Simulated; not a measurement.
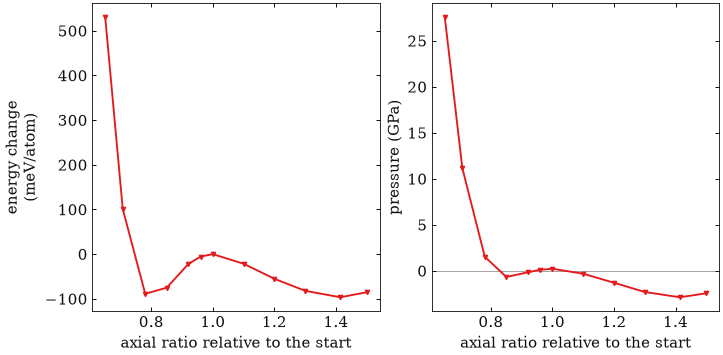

The picture above shows the energy change and pressure against relative axial ratio for Pt, space group Im-3m (No. 229).

Cell as given: a = 2.718 Å, b = 2.718 Å, c = 2.718 Å, α = 109.47°, β = 109.47°, γ = 109.47°; 1 atom.

How it was computed, with an electronic-structure code: deformation of a crystal at fixed volume, lengths along the axis scaled against those across it, fractional coordinates fixed, by plane-wave density functional theory with PAW datasets, free energies less that of the undisturbed cell, pressure positive in compression; scalar-relativistic. Level: r2SCAN, no spin polarisation.

```json
{"setting": "wave cutoff", "value": "500 eV"}
{"setting": "k mesh", "value": "30×30×30"}
{"setting": "occupations", "value": "Gaussian"}
{"setting": "smearing width", "value": "0.15 eV"}
{"setting": "k shift", "value": "(0, 0, 0) (mesh steps)"}
{"setting": "start", "value": "relaxed"}
{"setting": "path", "value": "tetragonal"}
{"setting": "axis direction", "value": "(0, 0, 1) (Cartesian unit vector)"}
```

Give the values behind the plot as a table.

```
axial ratio relative to the start  energy change (meV/atom)  pressure (GPa)
                            0.650                       530            27.6
                            0.707                       101            11.2
                            0.780                       -89             1.5
                            0.850                       -75            -0.7
                            0.920                       -22            -0.2
                            0.960                        -5             0.1
                            1.000                         0             0.2
                            1.100                       -21            -0.3
                            1.200                       -55            -1.3
                            1.300                       -82            -2.3
                            1.414                       -96            -2.9
                            1.500                       -85            -2.4
```

Cost: 12 of the runs behind this (r2SCAN single point) took 14 to 35 s of wall time each (median 27 s), on one thread of Intel Xeon Platinum 8488C (Sapphire Rapids). Launch command: `dft run input.yaml --threads 1 --pin off --max-ram 2560MiB --backend cpu --events-out ev --progress --plain --runs-dir out`. The hosts were shared, and the program was a development build.
